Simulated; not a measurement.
## Two runs on CoSn$_{2}$

System: CoSn$_{2}$ (6 atoms in the cell).
Method of the first run: DFT, PBEsol, dispersion d3bj, plane waves, PAW, Ueff = 5 eV on Co d, no spin polarisation.

The structure derives from an entry of the Crystallography Open Database. Text and figures count atoms from 1; the logs count them from 0 in places.

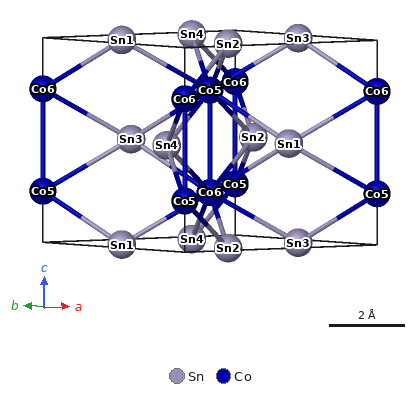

**Figure 1.** The structure as given in the input (ball-and-stick view of the cell 2 times as large as that of the calculation, set on its symmetry axes, seen at an oblique angle; atoms are numbered from 1 in the order of the input).

Input file, the first run:
```yaml
crystal:
  lattice:
    - [-3.196164, 3.196164, 2.740215]
    - [3.196164, -3.196164, 2.740215]
    - [3.196164, 3.196164, -2.740215]
  atoms:
    - { symbol: Sn, position: [0.658, 0.158, 0.816] }
    - { symbol: Sn, position: [0.158, 0.342, 0.5] }
    - { symbol: Sn, position: [0.342, 0.842, 0.184] }
    - { symbol: Sn, position: [0.842, 0.658, 0.5] }
    - { symbol: Co, position: [0.25, 0.25, 0.0] }
    - { symbol: Co, position: [0.75, 0.75, 0.0] }
  symmetry: { tolerance: 0.0003 }
kpoints:
  mp_grid: { grid: [4, 4, 4], shift: [0, 0, 0] }
magnetization:
  spin_polarized: false
scf:
  occupations: { method: fermi_dirac }
hamiltonian:
  pseudopotentials: { kind: paw }
  xc: pbesol
  hubbard: { sites: [{ species: Co, l: d, u_eff: 5.0 }], double_counting: amf }
  dispersion: d3bj
basis:
  ecutwfc: 420
output:
  forces: true
  stress: true
  eigenvalues: true
  write_density: true
  write_potential: true
  elf: true
  volumetric_format: npy
```

Command:
```bash
dft run input.yaml --threads 1 --pin off --max-ram 2560MiB --backend cpu --events-out ev --progress --plain --runs-dir out
```

Hardware: 1 thread of Arm Neoverse V2, 24 GiB of memory available, shared host.

Output, shortened to warnings, some set-up lines, iterations and results (the first run):
```
Basis set: ecut = 420 eV, 2185 PW (Γ), exchange–correlation on 72×72×72 points (8 copies of the dense FFT grid, shifted against one another)
Symmetry: 16 space group operations
k-points: 13 of 64
Initial density: superposition of atomic densities (chi_scale 0.1, normalization cell, long waves of neutral atoms under a Hubbard term (reshape's long-wave potential 0.00 eV rms, cloud 2.65 Å wide))
[...]
SCF iter   1: F=—  HF=-33995.403263 eV  |F-HF|=—  |Δ(HF+E_count)|=         —  Δρ=2.35e-1  dr2=6.85e1  ethr=3.10e-3  ⟨swp⟩=6.6  Hψ=2681  notcnv=0  defer=7
SCF iter   2: F=—  HF=-34001.541720 eV  |F-HF|=—  |Δ(HF+E_count)|=    6.14e0  Δρ=4.59e-1  dr2=1.58e2  ethr=3.10e-3  ⟨swp⟩=4.0  Hψ=1783  notcnv=0  defer=23  recentre
SCF iter   3: F=—  HF=-33989.389284 eV  |F-HF|=—  |Δ(HF+E_count)|=    1.22e1  Δρ=4.58e-2  dr2=6.43e0  ethr=3.10e-3  ⟨swp⟩=3.8  Hψ=1801  notcnv=0  defer=1
SCF iter   4: F=—  HF=-33988.703993 eV  |F-HF|=—  |Δ(HF+E_count)|=   6.85e-1  Δρ=4.61e-2  dr2=1.40e0  ethr=3.10e-3  ⟨swp⟩=2.0  Hψ=909  notcnv=0  defer=13
SCF iter   5: F=—  HF=-33988.368846 eV  |F-HF|=—  |Δ(HF+E_count)|=   3.35e-1  Δρ=2.21e-2  dr2=3.28e-1  ethr=1.55e-3  ⟨swp⟩=2.2  Hψ=1031  notcnv=0  defer=13
[... 5 lines ...]
SCF iter  11: F=—  HF=-33988.332363 eV  |F-HF|=—  |Δ(HF+E_count)|=   1.95e-6  Δρ=6.59e-5  dr2=1.18e-6  ethr=6.84e-8  ⟨swp⟩=2.0  Hψ=802  notcnv=0  defer=10
SCF iter  12: F=—  HF=-33988.332364 eV  |F-HF|=—  |Δ(HF+E_count)|=   1.04e-6  Δρ=2.72e-5  dr2=9.88e-7  ethr=1.31e-9  ⟨swp⟩=2.0  Hψ=1278  notcnv=0  defer=10
SCF iter  13: F=—  HF=-33988.332364 eV  |F-HF|=—  |Δ(HF+E_count)|=   3.23e-8  Δρ=1.50e-5  dr2=2.07e-7  ethr=1.10e-9  ⟨swp⟩=1.2  Hψ=695  notcnv=0  defer=10
SCF iter  14: F=-33988.332364 eV  HF=-33988.332364 eV  |F-HF|=4.88e-9  |Δ(HF+E_count)|=   9.97e-9  Δρ=2.61e-6  dr2=6.68e-9  ethr=1.11e-10  ⟨swp⟩=11.4  Hψ=4433  notcnv=0
SCF 1 converged in 14 iterations: F = -33988.332364 eV  dr2 = 6.68e-9
SCF converged after 14 iterations
Free energy (F): -33988.332364 eV
Harris-Foulkes:  -33988.332364 eV  (|F-HF|=4.88e-9)
Internal energy: -33988.221074 eV  (E = F + TS)
E sigma→0 (E₀):  -33988.276719 eV
Entropy (-TS):   -0.111289 eV (-18.548 meV/atom)
Fermi energy:    14.378636 eV
--- Per-component energies (eV) ---
  E_band       = -736.942503
  E_kinetic    = 1661.015240
  E_local      = -9925.965884  (includes V_loc(G=0)·N_el)
  E_nonlocal   = 802.329885
  E_hartree    = 4968.975558
  E_xc         = -1832.075719
  E_vxc        = -796.771441  (∫ρ·V_xc dr)
  E_hubbard    = -0.125822  (on-site DFT+U / exact-exchange correction)
  E_vhub       = -0.251640  (the Hubbard potential's part of the band-sum identity)
  E_paw        = -19238.856849  (= ΣΔE_a)
  E_vpaw       = -2415.242247  (= ΣTr[D̂ρ^β])
  E_aug_tail   = 0.000035  (compensation charges beyond the density's cutoff)
  E_ewald      = -10422.411440
  E_disp       = -2.622274  (pairwise vdW)
  E_core_change = 1.516198  (= ΣΔE_core)
  E_smearing   = -0.111289  (= −TS)
  E_closure    = -0.000000  (closes the sum)
  Σ components = -33988.332364   (vs F -33988.332364, Δ=0.00e0)
DFT+U double counting: amf (around mean field; hamiltonian.hubbard.double_counting)
--- Forces (eV/Å), atoms counted from 1 ---
  atom   1  Sn     0.59453363     0.59453363     0.00000000
  atom   2  Sn    -0.59453363     0.59453363     0.00000000
  atom   3  Sn    -0.59453363    -0.59453363     0.00000000
  atom   4  Sn     0.59453363    -0.59453363     0.00000000
  atom   5  Co    -0.00000000     0.00000000     0.00000000
  atom   6  Co    -0.00000000     0.00000000     0.00000000
  max |Σ_I F_I| component: 2.50e-16 eV/Å
--- Stress (GPa, compression-positive) ---
       -7.992732       0.000000       0.000000
        0.000000      -7.992732      -0.000000
       -0.000000      -0.000000     -10.294834
  P = ⅓ Tr σ = -8.7601 GPa (-87.601 kbar)
Occupation matrices written to [file]
```

The input of the second run differs as follows (lines with − go, lines with + come):
```diff
-  hubbard: { sites: [{ species: Co, l: d, u_eff: 5.0 }], double_counting: amf }
-  dispersion: d3bj
```

How does the second run compare with the first run?

The total energies belong to different models, so their difference says nothing on which is more stable or more accurate. The pressure goes from −8.76 to −5.03 GPa. The largest force goes from 0.841 to 0.785 eV/Å. The SCF takes 7 iterations against 14. On the same kind of shared host the second run took about 0.65 times as long. The two runs start from different initial densities, which also moves the count.

Output, shortened to warnings, some set-up lines, iterations and results (the second run):
```
Basis set: ecut = 420 eV, 2185 PW (Γ), exchange–correlation on 72×72×72 points (8 copies of the dense FFT grid, shifted against one another)
Symmetry: 16 space group operations
k-points: 13 of 64
Initial density: superposition of atomic densities (neutral atoms: chi_scale 0, normalization atom), corrected by the library's trained network
[...]
SCF iter   1: F=—  HF=-33985.669459 eV  |F-HF|=—  |Δ(HF+E_count)|=         —  Δρ=1.27e-2  dr2=1.18e-1  ethr=1.77e-3  ⟨swp⟩=7.5  Hψ=2843  notcnv=0  defer=2
SCF iter   2: F=—  HF=-33985.659789 eV  |F-HF|=—  |Δ(HF+E_count)|=   9.67e-3  Δρ=4.70e-3  dr2=1.80e-2  ethr=1.31e-4  ⟨swp⟩=1.8  Hψ=866  notcnv=0  defer=4
SCF iter   3: F=—  HF=-33985.658690 eV  |F-HF|=—  |Δ(HF+E_count)|=   1.10e-3  Δρ=6.86e-4  dr2=6.43e-4  ethr=2.00e-5  ⟨swp⟩=1.2  Hψ=695  notcnv=0  defer=4
SCF iter   4: F=—  HF=-33985.658656 eV  |F-HF|=—  |Δ(HF+E_count)|=   3.40e-5  Δρ=1.32e-4  dr2=1.50e-5  ethr=7.15e-7  ⟨swp⟩=2.0  Hψ=832  notcnv=0  defer=4
SCF iter   5: F=—  HF=-33985.658678 eV  |F-HF|=—  |Δ(HF+E_count)|=   2.21e-5  Δρ=5.65e-5  dr2=5.44e-6  ethr=1.66e-8  ⟨swp⟩=2.1  Hψ=1173  notcnv=0  defer=4
SCF iter   6: F=—  HF=-33985.658676 eV  |F-HF|=—  |Δ(HF+E_count)|=   1.49e-6  Δρ=1.77e-5  dr2=3.76e-7  ethr=6.04e-9  ⟨swp⟩=2.2  Hψ=1081  notcnv=0  defer=4
SCF iter   7: F=-33985.658676 eV  HF=-33985.658676 eV  |F-HF|=5.26e-8  |Δ(HF+E_count)|=   6.61e-9  Δρ=7.27e-6  dr2=5.83e-8  ethr=1.11e-10  ⟨swp⟩=12.2  Hψ=4868  notcnv=0
SCF 1 converged in 7 iterations: F = -33985.658676 eV  dr2 = 5.83e-8
SCF converged after 7 iterations
Free energy (F): -33985.658676 eV
Harris-Foulkes:  -33985.658676 eV  (|F-HF|=5.26e-8)
Internal energy: -33985.525342 eV  (E = F + TS)
E sigma→0 (E₀):  -33985.592009 eV
Entropy (-TS):   -0.133334 eV (-22.222 meV/atom)
Fermi energy:    14.375031 eV
--- Per-component energies (eV) ---
  E_band       = -736.129374
  E_kinetic    = 1661.069409
  E_local      = -9927.041601  (includes V_loc(G=0)·N_el)
  E_nonlocal   = 802.711218
  E_hartree    = 4969.801658
  E_xc         = -1832.002201
  E_vxc        = -796.683624  (∫ρ·V_xc dr)
  E_paw        = -19239.168617  (= ΣΔE_a)
  E_vpaw       = -2415.804940  (= ΣTr[D̂ρ^β])
  E_aug_tail   = 0.000035  (compensation charges beyond the density's cutoff)
  E_ewald      = -10422.411440
  E_core_change = 1.516198  (= ΣΔE_core)
  E_smearing   = -0.133334  (= −TS)
  E_closure    = -0.000000  (closes the sum)
  Σ components = -33985.658676   (vs F -33985.658676, Δ=0.00e0)
--- Forces (eV/Å), atoms counted from 1 ---
  atom   1  Sn     0.55539422     0.55539422    -0.00000000
  atom   2  Sn    -0.55539422     0.55539422     0.00000000
  atom   3  Sn    -0.55539422    -0.55539422     0.00000000
  atom   4  Sn     0.55539422    -0.55539422     0.00000000
  atom   5  Co     0.00000000     0.00000000     0.00000000
  atom   6  Co     0.00000000     0.00000000     0.00000000
  max |Σ_I F_I| component: 1.21e-16 eV/Å
--- Stress (GPa, compression-positive) ---
       -4.671414       0.000000       0.000000
        0.000000      -4.671414       0.000000
        0.000000       0.000000      -5.738419
  P = ⅓ Tr σ = -5.0271 GPa (-50.271 kbar)
```

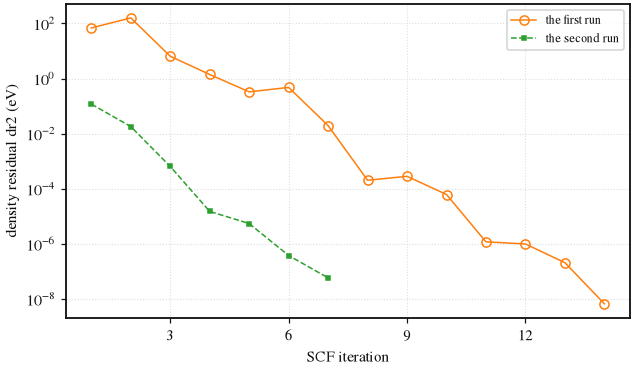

**Figure 2.** Convergence of the two runs: density residual dr2 against the SCF iteration. The first run takes 14 iterations in all, and the second run takes 7.

The two runs side by side:

```tsv
quantity	the first run	the second run
outcome	converged	converged
free energy per atom (eV)	−5664.7221	−5664.2764
energy per atom, smearing taken to zero (eV)	−5664.7128	−5664.2653
pressure (GPa)	−8.76	−5.03
largest force (eV/Å)	0.841	0.785
SCF iterations	14	7
irreducible k-points	13	13
plane waves at Γ	2185	2185
wall time (shared host)	10 s	6.5 s
```

For both runs: The run has no spin polarisation, so a magnetic state may lie lower. For the first run: The cell is under a tension of 8.8 GPa at this level, so it is not at its equilibrium volume. For the second run: The cell is under a tension of 5.0 GPa at this level, so it is not at its equilibrium volume.
